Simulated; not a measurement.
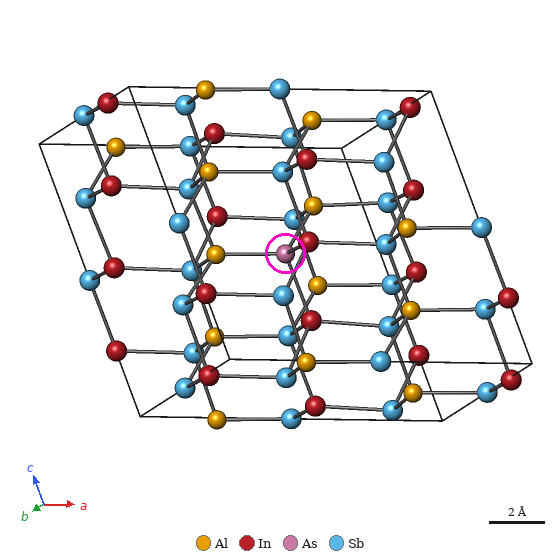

We look at a ball-and-stick model of the crystal from a general direction. The frame is the supercell; atoms at its boundary are shown with their periodic copies. The host is AlInSb2, in a cell of 32 sites, and the cell is neutral. A ring marks the defect's site.

**Name the defect and give its surroundings.**

Arsenic on an antimony site (a substitutional impurity). It is bonded to two Al and two In in a distorted tetrahedral arrangement (about 2.6 Å to Al, 2.7 Å to In).

The atoms were relaxed in the host's cell with DFT PBE, scalar-relativistic, plane waves, PAW.

Time and hardware: the PBE relaxation behind this took 90 s (wall time) on 4 threads of Intel Xeon Platinum 8488C (Sapphire Rapids). Shared machine; development build.
